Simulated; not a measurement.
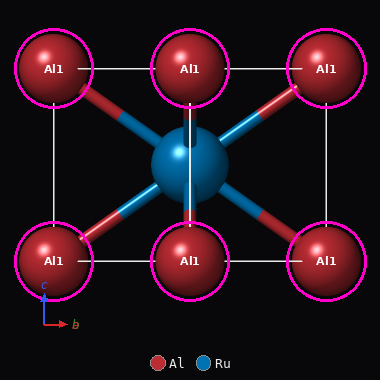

The system is AlRu (Pm-3m, No. 221; 2 atoms in the cell); the picture shows the reference structure. Atom Al1 is moved over a plane while all other atoms and the cell stay fixed (its periodic images move with it) (x, y and z along the cube axes). The first coordinate is: shift of Al1 along the Cartesian direction [1 1 0]; the second: shift of Al1 along z. The grid has 5 × 5 points; 9 points were computed and 16 follow by symmetry. Points are written as (first, second). Energies: eV per cell, counted from the lowest grid point. Level of theory: DFT PBEsol, scalar-relativistic, plane waves, PAW. Settings: cutoff 420 eV, k-mesh 20×20×20, gaussian smearing 0.15 eV, no spin polarisation.

Its coordinates:

```
CELL_PARAMETERS angstrom
2.97641 0.00000 0.00000
0.00000 2.97641 0.00000
0.00000 0.00000 2.97641
ATOMIC_POSITIONS crystal
Al 0.00000 0.00000 0.00000
Ru 0.50000 0.50000 0.50000
```

Range: shift of Al1 along the Cartesian direction [1 1 0] from −0.450 to 0.450 Å; shift of Al1 along z from −0.450 to 0.450 Å.

Question: Predict the map.

Answer: The lowest grid point is at (0.000 Å, 0.000 Å). It is the only kind of minimum in the scanned range. The highest grid point, (−0.450 Å, −0.450 Å), lies 2.36 eV above the lowest. Near the minimum the well is nearly round, with a curvature of about 8 eV/Å².

```csv
"second ↓, first →",−0.450,−0.225,0.000,0.225,0.450
0.450,2.36,1.14,0.79,1.14,2.36
0.225,1.29,0.45,0.20,0.45,1.29
0.000,0.93,0.21,0.00,0.21,0.93
−0.225,1.29,0.45,0.20,0.45,1.29
−0.450,2.36,1.14,0.79,1.14,2.36
```

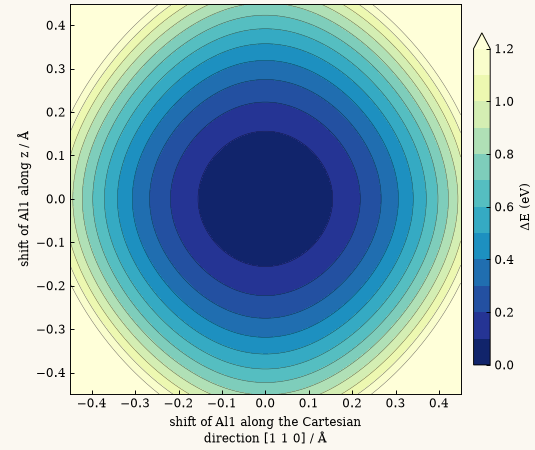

In the figure: filled contours, one colour for all values above the top of the scale. Between grid points the surface is interpolated.
